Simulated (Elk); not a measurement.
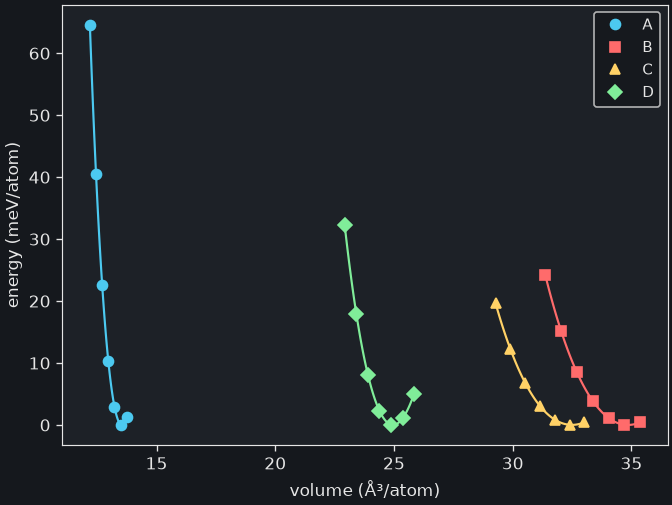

Plotted: energy against volume, with one curve for each compound, for CdO, KCl, SnS and TlCl (all in space group Fm-3m (No. 225)). The labels are replaced by letters.

How it was computed, with Elk 11.2.3 (patched build): all-electron LAPW DFT, no spin polarisation; energies at scaled volumes of the given cell, shape and fractions fixed, counted from the fit's minimum, third-order Birch-Murnaghan fit. Level: PBE.

| setting | value |
| --- | --- |
| occupations | Fermi–Dirac |
| smearing width | 0.05 eV |
| potentials | APW+lo converged |

> Which letter stands for which compound?

A: CdO; B: TlCl; C: KCl; D: SnS.

Caveats: spin-orbit coupling left out, heavy elements (TlCl).

Time and hardware: 4 timed runs behind this (inputs of 2 atoms) took 2.8 to 5.1 min of wall time each, on 4 threads of Arm Neoverse N1 or Arm Neoverse V2. The hosts were shared, so the times are rough.
